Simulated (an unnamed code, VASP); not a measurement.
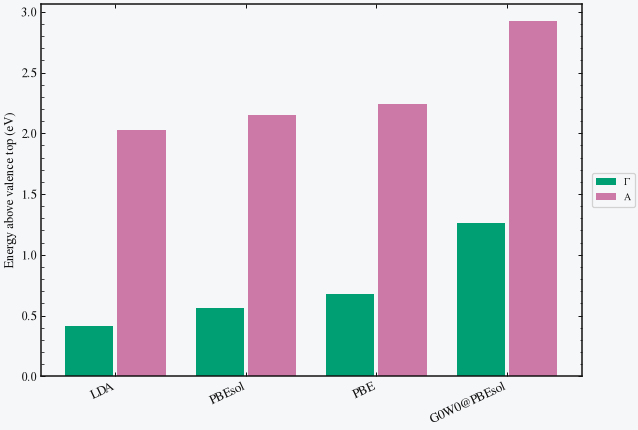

Lowest conduction level at each named k point, counted from the valence-band top at Γ, by several methods on one cell of Cd$_{2}$SeS, space group P3m1 (No. 156), 4 atoms in the cell; a = 4.298 Å, c = 7.008 Å (hexagonal axes). All runs are without spin-orbit coupling and carry no moments.

Question: How do the methods rank at Γ?

Answer: From low to high: LDA 0.41, PBEsol 0.56, PBE 0.68, G0W0@PBEsol 1.26 eV.

Question: Do the methods agree on which of these conduction levels is lowest?

Answer: Yes: all put it at Γ.

| method | program | Γ (eV) | A (eV) |
| --- | --- | --- | --- |
| LDA | unnamed-code LAPW | 0.41 | 2.03 |
| PBEsol | unnamed-code LAPW | 0.56 | 2.15 |
| PBE | unnamed-code LAPW | 0.68 | 2.24 |
| G0W0@PBEsol | VASP | 1.26 | 2.92 |

Settings. LDA: all-electron LAPW, 7×7×4 k mesh, Fermi-Dirac smearing of 0.05 eV (unnamed code). PBEsol: all-electron LAPW, 7×7×4 k mesh, Fermi-Dirac smearing of 0.05 eV (unnamed code). PBE: all-electron LAPW, 7×7×4 k mesh, Fermi-Dirac smearing of 0.05 eV (unnamed code). G0W0@PBEsol: PBEsol, VASP PAW PBE potentials, release 64 (Cd_GW, Se_GW, S_GW), 4×4×2 k mesh, 500 eV cutoff, Gaussian smearing of 0.01 eV (VASP 6.6.1), G0W0 with GW iterations 1, cutoff of the response function 120 eV, frequency points 50 and empty bands 334.

The runs come from different programs and meshes, which adds differences of its own. Spin-orbit coupling is left out, which matters for Se. The cell comes from a database of computed structures, and whether it is the stable form of this composition wasn't checked. LDA, GGA and most meta-GGA functionals understate gaps. G0W0@PBEsol: the k mesh is coarse, so the values aren't converged. G0W0@PBEsol: bands, screening cutoff and mesh are small and nothing is extrapolated, so the quasiparticle values aren't converged. G0W0@PBEsol: the PAW data sets were made with another functional. The GW values are at finite bands, cutoffs and mesh, short of the basis limit.

Wall times: PBE single point in the unnamed code, 38 s on 2 threads; PBEsol single point in the unnamed code, 50 s on 2 threads; LDA single point in the unnamed code, 53 s on 2 threads. They ran on various Arm Neoverse and Intel Xeon processors. Each time covers all that its run computed. The hosts were shared, so the times are rough. The unnamed code was a development build.
